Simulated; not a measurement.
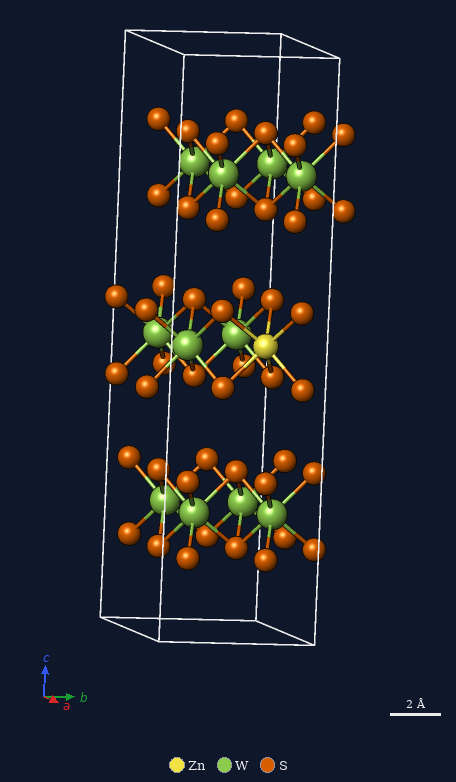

*The structure as given in the input (ball-and-stick view of the cell of the calculation, with the vacuum cut short, seen slightly off an axis; bonded neighbours outside the cell are drawn too). An atom can appear more than once, as a periodic image.*

## ZnW$_{11}$S$_{24}$: single-point calculation (part 1 of 2)

System: ZnW$_{11}$S$_{24}$ (defect cell, 36 atoms in the cell).
Method: DFT PBE, scalar-relativistic, plane waves, PAW, spin-polarised.

The structure derives from a Materials Project entry.

### Input
```yaml
crystal:
  lattice:
    - [-3.182954, -5.513038, 0.0]
    - [3.182954, -5.513038, 0.0]
    - [-1.591477, -2.756519, 28.532218]
  atoms:
    - { symbol: Zn, position: [0.8364087483, 0.6673989923, 0.6600321595], spin: 0.02 }
    - { symbol: W, position: [0.3357153024, 0.6697055634, 0.6595936166] }
    - { symbol: W, position: [0.8415110206, 0.164491097, 0.6596163303] }
    - { symbol: W, position: [0.3350646269, 0.1644406533, 0.6597488892] }
    - { symbol: W, position: [0.8790032462, 0.3331453032, 0.9124761526] }
    - { symbol: W, position: [0.3790423151, 0.3330992848, 0.9124803184] }
    - { symbol: W, position: [0.8789597832, 0.8331776417, 0.9124783765] }
    - { symbol: W, position: [0.3790353956, 0.8331658859, 0.9124759488] }
    - { symbol: W, position: [0.6289934788, 0.3332727806, 0.407329881] }
    - { symbol: W, position: [0.1289413944, 0.3333389804, 0.4073326262] }
    - { symbol: W, position: [0.6289724238, 0.8333968587, 0.4073321217] }
    - { symbol: W, position: [0.1288660198, 0.8334096722, 0.407334217] }
    - { symbol: S, position: [0.6848468754, 0.6664632174, 0.967490071] }
    - { symbol: S, position: [0.1848408501, 0.666486588, 0.9674777248] }
    - { symbol: S, position: [0.6848476661, 0.1664882231, 0.9674960051] }
    - { symbol: S, position: [0.1848162581, 0.1664879854, 0.967491312] }
    - { symbol: S, position: [0.9347825888, 0.6666672682, 0.4623496854] }
    - { symbol: S, position: [0.4347777967, 0.666694462, 0.4623216014] }
    - { symbol: S, position: [0.9347908662, 0.16669628, 0.4623508536] }
    - { symbol: S, position: [0.4347408102, 0.1666975062, 0.462346469] }
    - { symbol: S, position: [0.9799854142, 0.3236765942, 0.7153932878], spin: 0.06 }
    - { symbol: S, position: [0.476903112, 0.3328862235, 0.7144468001] }
    - { symbol: S, position: [0.9796257575, 0.836261845, 0.714581461], spin: 0.06 }
    - { symbol: S, position: [0.4652014883, 0.8377425564, 0.7154344491], spin: 0.06 }
    - { symbol: S, position: [0.7398619782, 0.6664688334, 0.8574600744] }
    - { symbol: S, position: [0.2398249427, 0.6664973579, 0.8574816844] }
    - { symbol: S, position: [0.7398745965, 0.1664703597, 0.8574643804] }
    - { symbol: S, position: [0.2398296676, 0.166481461, 0.8574675317] }
    - { symbol: S, position: [0.9897977314, 0.6666634259, 0.3523196383] }
    - { symbol: S, position: [0.489767667, 0.6666871847, 0.3523394755] }
    - { symbol: S, position: [0.989800867, 0.166696551, 0.3523103036] }
    - { symbol: S, position: [0.4897594914, 0.1667016782, 0.3523136547] }
    - { symbol: S, position: [0.53143411, 0.3328063965, 0.6048844967] }
    - { symbol: S, position: [0.0352928011, 0.3273643065, 0.6046582305], spin: 0.06 }
    - { symbol: S, position: [0.5245925589, 0.8375373436, 0.6046227806], spin: 0.06 }
    - { symbol: S, position: [0.0377597518, 0.8390616411, 0.6037686163], spin: 0.06 }
magnetization:
  spin_polarized: true
basis:
  ecutwfc: 420
  fft_grid_basis: typed
kpoints:
  mp_grid: { grid: [2, 2, 2] }
hamiltonian:
  xc: pbe
  pseudopotentials: { kind: paw }
scf:
  occupations: { method: gaussian, width: 0.05 }
  n_extra_bands: 14
output:
  forces: true
  stress: false
  eigenvalues: true
  bader: false
  write_density: false
  volumetric_format: npy
  populations: true
  band_densities:
    - { e_range: [-0.25, 0.25] }
    - { e_range: [-1.2, 0.0] }
    - { e_range: [0.0, 1.2] }
  dos:
    e_range: [-30, 8]
    de: 0.02
    method: { smearing: { sigma: 0.03, scheme: gaussian } }
    projected: { site_lists: { S: [S], W: [W], Zn: [Zn] } }
checkpoint:
  read: start.run
  write: ck
  compress: false
  write_wavefunctions: false
  write_every: 100000
```

Command:
```bash
dft run input.yaml --threads 4 --pin off --max-ram 10240MiB --backend cpu --events-out ev --progress --plain --runs-dir out
```

### What the program printed
```
Warning: the band count 169 (scf.n_extra_bands) hosts the net moment |M| = 0.3800 μB (N_el = 310) but caps the reachable moment at 2·n_bands − N_el = 28.0000 μB, below the 192 bands that the automatic rule leaves for it — a moment growing past the seed, or the majority channel's smearing tail, pins there with fewer empty majority states than that count leaves; raise or omit scf.n_extra_bands unless the cap is intended
Warning: checkpoint.read: spin seed differs: saved 8d9ae472ab56…, current 714d682c3d8d…; the loaded state replaces the seed-built initial guess (but the starting_ns of a DFT+U solve that opens without the state's occupation matrices), so the run may converge into the producing seed's basin, or, where the symmetry group that follows from this deck's starting moments and starting_ns does not hold the saved magnetisation, lose that magnetisation at its first build. Where atoms have moved since the state was saved, this difference can also decide whether moments are moved with them. A self-consistent run of this deck without the state starts from its starting moments and, under a DFT+U term, its starting_ns
scf.n_extra_bands = 14 over 155 filled bands (N_el = 310.0): the run solves 169 bands
Engine: dft, x86_64-unknown-linux-gnu
Pseudopotentials: kind: paw
Pseudopotential: Zn, paw, valence charge 12, recommended cutoff 420 eV (normal), Zn.paw
Pseudopotential: W, paw, valence charge 14, recommended cutoff 420 eV (normal), W.paw
Pseudopotential: S, paw, valence charge 6, recommended cutoff 420 eV (normal), S.paw
Functional definition: PBE
  parameter kappa = 0.804
  parameter beta = 0.06672455060314922
  exchange = pbe_x(kappa = kappa, mu = beta*pi^2/3)
  correlation = pbe_c(beta = beta)
Crystal: 36 atoms, lattice volume = 1001.352 Å³
Basis set: ecut = 420 eV, 19635 PW (Γ), exchange–correlation on 90×90×384 points (8 copies of the dense FFT grid, shifted against one another)
Bands: 169, of which v1, the nominal top of the filled ones, is band 155 counted from 1 (154 counted from 0)
Symmetry: 1 space group operations
Space group: P1 (ITA 1), of the structure as read, at distance tolerance 1.0e-4 Å
Magnetic group: BNS 1.1 (UNI 1), of the structure as read, at distance tolerance 1.0e-4 Å
k-points: 8
Non-local potential: Zn, projectors of the file, l = 0: 2, l = 1: 2, l = 2: 3, l = 3: 1
Non-local potential: W, projectors of the file, l = 0: 3, l = 1: 2, l = 2: 2, l = 3: 1
Non-local potential: S, projectors of the file, l = 0: 2, l = 1: 2, l = 2: 2
PAW form: soft (Blöchl's): semilocal exchange-correlation on the pseudo side does not see the compensation charge
PAW one-centre angular grid: Zn, 590 points (default); XC on 64 Gauss nodes
PAW one-centre angular grid: W, 590 points (default); XC on 64 Gauss nodes
PAW one-centre angular grid: S, 110 points (default); XC on 64 Gauss nodes
Initial density: read from a saved state, or passed on in memory by an earlier SCF of this step, an earlier step, the calling program or the single point that the run made first
Stability of the state it starts from, as read at its close in the collinear treatment: not read negative (Ritz values of 1 − χ₀K, real part plus size of imaginary part, from 0.32 to 0.66, by its mixing steps under no symmetry); its run was given moments
Starting moments: Σ|m| = 0.38 μB on 7 of 36 sites; this step starts from the density that it was given
Initial wavefunctions: pseudopotential atomic-orbital guess
Functional: x = pbe(κ = 0.804, μ = 0.2195149727645171), c = pbe(β = 0.06672455060314922)
iter 1 solved again at ethr=5.19e-7 eV; its pass at ethr=3.10e-3 eV (dr2=1.61e-3 eV) is discarded
SCF iter   1: F=—  HF=-139226.680525 eV  |F-HF|=—  |Δ(HF+E_count)|=         —  Δρ=6.31e-7 (↑6.31e-7 ↓5.22e-7)  dr2=1.01e-8  dr2_m=3.61e-10  M=0.496 μB ∫|m|=0.534 μB  β_m=0.30  ethr=5.19e-7  ⟨swp⟩=4.0  Hψ=21644  notcnv=0
eigensolver tolerance schedule: the retry pair's looser diagonalisation over-reported the residual by 159908.45 of it (diagonalisation noise at an unbounded share of the residual, at the tolerance the schedule requests for it); recorded, not acted on — ethr = c·dr2/N_el stays at c = 1.0e-1
preconditioner: auto → Resta (q_TF=auto, 2.244 Å⁻¹)  ε∞=6.2  [insulator: Δε(μ)=0.082 eV  Ē_g=7.653 eV  σ=0.050 eV  W_gap=0.75  n_scr=184 (ndim 8)  ℏωp=17.5 eV  f_vac=0.341  D(μ)=6.88/eV (n_scr^D=10)  ε∞_Penn≈6.2  vacuum switching on, ρ_ref=4.2e-3 e/Å³]
spin=Collinear: Resta preconditioning applied to the charge; magnetization (m = ρ↑ − ρ↓) channel mixes plain (no charge-response kernel on spin).
SCF iter   2: F=—  HF=-139226.680523 eV  |F-HF|=—  |Δ(HF+E_count)|=   2.12e-6  Δρ=3.15e-7 (↑3.15e-7 ↓2.31e-7)  dr2=2.82e-9  dr2_m=1.96e-10  M=0.496 μB ∫|m|=0.534 μB  β_m=0.26  ethr=3.24e-12  ⟨swp⟩=5.0  Hψ=16741  notcnv=0
SCF iter   3: F=-139226.680523 eV  HF=-139226.680523 eV  |F-HF|=2.04e-10  |Δ(HF+E_count)|=  2.91e-11  Δρ=2.26e-7 (↑2.26e-7 ↓1.81e-7)  dr2=1.03e-9  dr2_m=1.69e-10  M=0.496 μB ∫|m|=0.534 μB  ethr=1.00e-12  ⟨swp⟩=1.0  Hψ=6748  notcnv=0
SCF 1 converged in 3 iterations: F = -139226.680523 eV  dr2 = 1.03e-9
  greatest PAW one-centre occupation: 1.000 electrons in one spin orbital (limit 2), on the W atom at site 11 (counted from 0), in its partial waves of l = 0
NSCF: frozen V_eff on 8 k-points
SCF converged after 3 iterations
Magnetization: 0.4961 μB (155.2480 up, 154.7520 down)
Absolute magnetization: 0.5348 μB (∫|ρ↑−ρ↓|, with the PAW one-centre terms)
Spin contamination: 0.0013 ħ² per cell (⟨S²⟩ above its minimum at these occupations)
Per-site moments (μB) at R_I (Å): [(0.015492181818926939, 1.0038776888090926), (0.00018269283487833788, 0.9885795606686308), (0.0005177464368740357, 0.9877646829006209), (0.0015884834928868638, 0.9867328016015816), (-1.618502958093878e-5, 0.9968704635733405), (-1.9366338723588285e-5, 0.996897494549302), (-1.2858159513162881e-5, 0.996856598190321), (-1.4834757898588353e-5, 0.9968541270341832), (-1.9118017615815645e-5, 0.9968908707394736), (-1.4926604301758741e-5, 0.9968781962157647), (-1.3310579958735697e-5, 0.9968628283183939), (-1.5582037352065303e-5, 0.9968523313383926), (-8.220034852615206e-7, 0.9968928816971453), (-9.056853442487077e-7, 0.996897494549302), (-9.730972963310258e-7, 0.9969090644749217), (-1.2682460953751772e-6, 0.9969054645428382), (-1.3703219848412311e-5, 0.9969158928332663), (-2.317714433407623e-6, 0.9968523313383926), (-3.463107243155144e-6, 0.9968703686806787), (-4.230497085707168e-6, 0.9968771421667757), (0.06117338416941035, 0.9895160137155146), (0.002267864415270154, 1.001751474453875), (0.055721588783937515, 0.9877646829006209), (0.060963202039040855, 0.98989029908772), (-1.3780667735048734e-5, 0.9969199226809639), (-3.5148001423560097e-6, 0.9968541270341832), (-4.082386213023112e-6, 0.9968607375449294), (-4.128582818734986e-6, 0.9968576131178936), (-8.441282462865019e-7, 0.9968947418703211), (-1.088103027775268e-6, 0.9968908707394736), (-1.1699864028707563e-6, 0.9969118542391291), (-8.16816830305751e-7, 0.996913218830043), (0.0021231751100673946, 1.000798426430679), (0.056475714889576124, 0.9871621349105072), (0.05641365016327616, 0.9867328016015816), (0.06412137577601174, 0.9899312620803399)]
Free energy (F): -139226.680523 eV
Harris-Foulkes:  -139226.680523 eV  (|F-HF|=2.04e-10)
Internal energy: -139226.671923 eV  (E = F + TS)
E sigma→0 (E₀):  -139226.676223 eV
Entropy (-TS):   -0.008601 eV (-0.239 meV/atom)
Fermi energy:    5.246191 eV
--- Per-component energies (eV) ---
  E_band       = -3865.137444
  E_kinetic    = 7663.977759
  E_local      = -115447.233180  (includes V_loc(G=0)·N_el)
  E_nonlocal   = 1304.608452
  E_hartree    = 54645.807955
  E_xc         = -5409.696564
  E_vxc        = -4784.744513  (∫ρ·V_xc dr)
  E_paw        = -110423.152333  (= ΣΔE_a)
  E_vpaw       = -1893.362763  (= ΣTr[D̂ρ^β])
  E_aug_tail   = -0.001016  (compensation charges beyond the density's cutoff)
  E_ewald      = 28439.017004
  E_smearing   = -0.008601  (= −TS)
  E_closure    = 0.000000  (closes the sum)
  Σ components = -139226.680523   (vs F -139226.680523, Δ=0.00e0)
--- Forces (eV/Å), atoms counted from 1 ---
  atom   1  Zn     0.00085026    -0.00148504    -0.00522746
  atom   2  W      0.00599660    -0.00757598     0.00768818
  atom   3  W      0.01129173    -0.00995691    -0.00062740
  atom   4  W      0.01456120    -0.00235568     0.03852180
  atom   5  W     -0.00045459    -0.00096088     0.00091749
  atom   6  W      0.00453945    -0.00128030     0.00082621
  atom   7  W     -0.00440295    -0.00151888     0.00091138
  atom   8  W      0.00046198     0.00399678     0.00131447
  atom   9  W      0.00706898    -0.00330970    -0.00049600
  atom  10  W      0.00116244    -0.00183653    -0.00081078
  atom  11  W     -0.00103267     0.00690787    -0.00052799
  atom  12  W     -0.00725854    -0.00208591    -0.00115281
  atom  13  S      0.00114536    -0.00028731     0.00260333
  atom  14  S      0.00004202    -0.00023761     0.00624372
  atom  15  S     -0.00016954     0.00100559     0.00164088
  atom  16  S     -0.00117803    -0.00027773     0.00264868
  atom  17  S      0.00148112    -0.00027168     0.00194333
  atom  18  S      0.00039052    -0.00075466     0.00793522
  atom  19  S     -0.00027071     0.00136808     0.00063149
  atom  20  S     -0.00161698     0.00005528     0.00177288
  atom  21  S     -0.00995793    -0.00372872    -0.01497655
  atom  22  S      0.00155440     0.00216593    -0.01141390
  atom  23  S     -0.00545249     0.00201375     0.01311124
  atom  24  S     -0.00020475    -0.00137872    -0.01354411
  atom  25  S      0.00085368    -0.00032004    -0.00239097
  atom  26  S     -0.00025937    -0.00017578    -0.00658675
  atom  27  S      0.00027880     0.00069420    -0.00235048
  atom  28  S     -0.00076268    -0.00034436    -0.00307933
  atom  29  S      0.00156183    -0.00089475    -0.00242794
  atom  30  S      0.00041779    -0.00055382    -0.00793153
  atom  31  S     -0.00040243     0.00140448    -0.00054853
  atom  32  S     -0.00160036    -0.00028321    -0.00145007
  atom  33  S     -0.00611402     0.00448254    -0.00781624
  atom  34  S     -0.00033223     0.00627339    -0.01237957
  atom  35  S     -0.00596228     0.00993361    -0.01090087
  atom  36  S     -0.00622633     0.00157207     0.01791422
  max |Σ_I F_I| component: 1.48e-5 eV/Å
--- Band table (eV; the first three rows and the last of 16) ---
```

Time and hardware: the run behind this (36 atoms in its input, 3 SCF iterations) needed 62 s of wall time on 4 threads of AMD EPYC 9R45 (Zen 5), with a peak memory of 4.9 GiB. The machine was shared, so the time is rough. The program was a development build.
